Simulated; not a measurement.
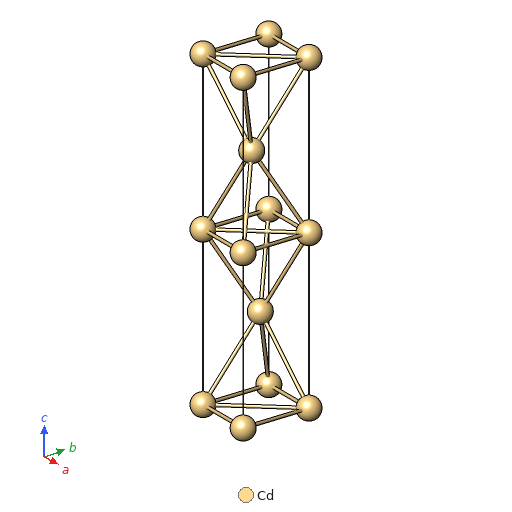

System: Cd, space group P6_3/mmc (No. 194). The picture shows the conventional cell.

The given structure:
```
CELL_PARAMETERS angstrom
3.09307 0.00000 0.00000
-1.54653 2.67868 0.00000
0.00000 0.00000 10.43074
ATOMIC_POSITIONS crystal
Cd 0.66667 0.33333 0.75000
Cd 0.00000 0.00000 0.50000
Cd 0.33333 0.66667 0.25000
Cd 0.00000 0.00000 0.00000
```

How it was computed, with an electronic-structure code: all-electron LAPW DFT, no spin polarisation; energies at scaled volumes of the given cell, shape and fractions fixed, counted from the fit's minimum, third-order Birch-Murnaghan fit. Level: PBEsol.

- k mesh: 10×10×3
- occupations: Fermi–Dirac
- smearing width: 0.05 eV
- potentials: all electron LAPW, scalar relativistic
- program settings: basis error eV/atom 0.001

What does the calculation give for the energy and pressure against volume? The volume takes the values 20.31, 20.74, 21.17, 21.61, 22.04, 22.47, 22.90 Å³/atom.

A third-order Birch–Murnaghan fit gives V0 = 20.93 Å³/atom, B0 = 57.9 GPa and B′ = 5.7. The energy is 3.50 meV/atom at volume 20.31 Å³/atom and 27.60 meV/atom at 22.90 Å³/atom; the lowest computed point is at volume 20.74 Å³/atom (0.30 meV/atom). The pressure falls from 1.88 GPa at volume 20.31 Å³/atom to −4.04 GPa at 22.90 Å³/atom, and changes sign near 20.93 Å³/atom.

```
volume (Å³/atom)  energy (meV/atom)  pressure (GPa)
           20.31               3.50            1.88
           20.74               0.30            0.53
           21.17               0.52           -0.66
           21.61               3.73           -1.69
           22.04               9.53           -2.59
           22.47              17.59           -3.37
           22.90              27.60           -4.04
```

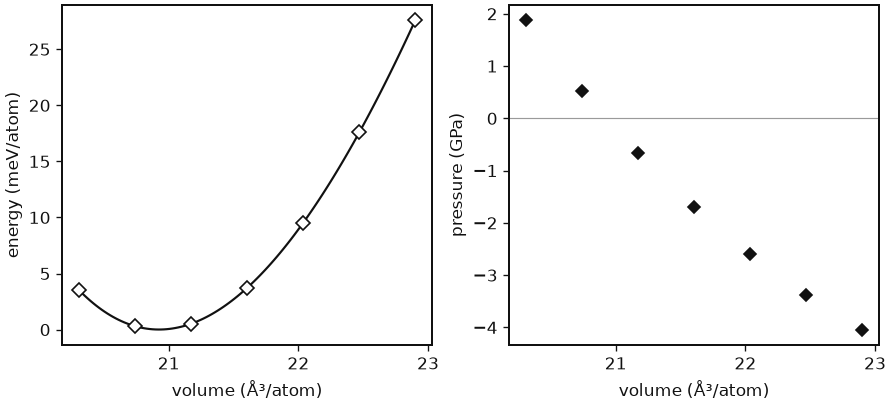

Caveats: the atomic fractions, and in a volume scan the shape, are frozen while scaling, which makes layered, chain and framework solids too stiff.

Time and hardware: the PBEsol equation of state behind this (4 atoms in its input) took 46 s on 2 threads of Intel Xeon 6975P-C (Granite Rapids). The host was shared, so the time is rough. The program was a development build.
